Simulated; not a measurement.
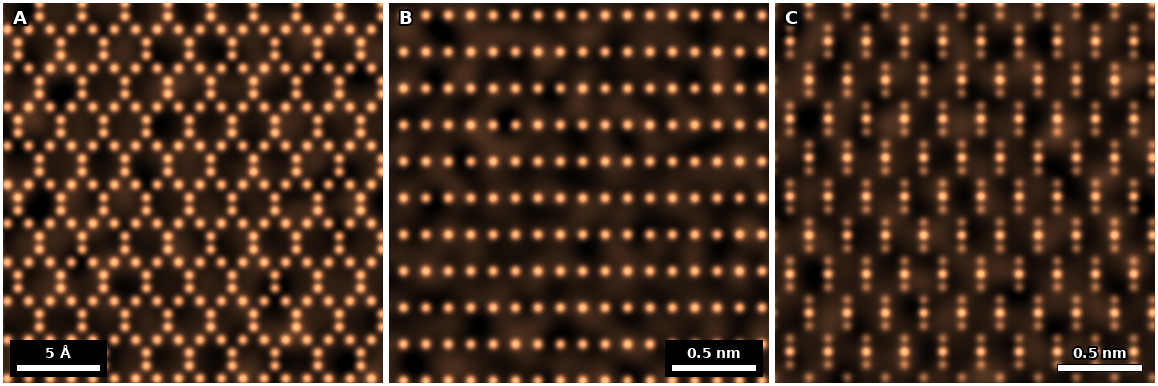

Three views of Rh (P6_3/mmc, No. 194) along different zone axes. The image is simulated as a sum over atoms of Z^1.7, blurred by a 0.50 Å probe (no channelling). The speckle of an amorphous layer was added. Structure: the geometry relaxed with the program, DFT PBE, scalar-relativistic, plane waves, PAW.

```
Rh
1.0
     2.71108    0.00000    0.00000
    -1.35554    2.34786    0.00000
     0.00000    0.00000    8.84217
Rh
4
Direct
  0.00000 0.00000 0.00000
  0.33333 0.66667 0.25000
  0.00000 0.00000 0.50000
  0.66667 0.33333 0.75000
```

> Match the panels to the zone axes [101], [201] and [210].

A is [101]: projected cell 2.59 × 2.68 Å, 119°, plane group c2mm. B is [210]: projected cell 1.36 × 2.21 Å, 90°, plane group p2mm. C is [201]: projected cell 2.31 × 2.62 Å, 116°, plane group c2mm.

Cost: the PBE cell relaxation behind this (4 atoms in its input) needed 45 s on one thread (processor not recorded). The program was a development build.
